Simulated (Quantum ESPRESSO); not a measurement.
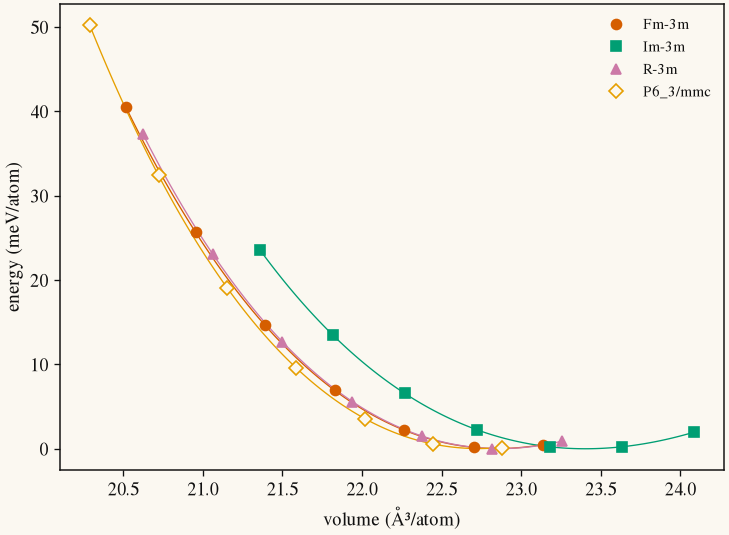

The figure shows the energy against volume, with one curve for each structure, for Cd. Each energy curve has its own zero, so the curves don't rank the structures.

Calculation (Quantum ESPRESSO 7.5): plane-wave DFT, no spin polarisation; energies at scaled volumes of the given cell, shape and fractions fixed, counted from the fit's minimum, third-order Birch-Murnaghan fit. Level: PBE.

- occupations: Fermi–Dirac
- smearing width: 0.05 eV
- potentials: SSSP 1.3 efficiency PBE
- wave cutoff: 816.3 eV
- density cutoff: 6531 eV

Settings that differ: Fm-3m: k mesh 10×10×10; Im-3m: k mesh 10×10×10; R-3m: k mesh 10×10×10; P6_3/mmc: k mesh 10×10×5.

Give the values behind the plot as a table.

Fm-3m:
```csv
volume (Å³/atom),energy (meV/atom)
20.52,40.46
20.95,25.67
21.39,14.63
21.83,6.92
22.26,2.19
22.70,0.15
23.14,0.47
```

Im-3m:
```csv
volume (Å³/atom),energy (meV/atom)
21.36,23.51
21.81,13.47
22.27,6.55
22.72,2.27
23.18,0.23
23.63,0.20
24.09,1.99
```

R-3m:
```csv
volume (Å³/atom),energy (meV/atom)
20.62,37.33
21.06,23.10
21.50,12.66
21.94,5.58
22.38,1.48
22.82,0.02
23.26,0.88
```

P6_3/mmc:
```csv
volume (Å³/atom),energy (meV/atom)
20.29,50.19
20.72,32.40
21.15,19.05
21.59,9.59
22.02,3.56
22.45,0.53
22.88,0.14
```

Time and hardware: 4 timed runs behind this (PBE equation of state) took 50 s to 3.8 min of wall time each, on one thread of various AMD EPYC, Arm Neoverse and Intel Xeon processors. Launch command: `OMP_NUM_THREADS=1 pw.x -in pw.in > pw.out`. The hosts were shared with other jobs, which can slow a run.
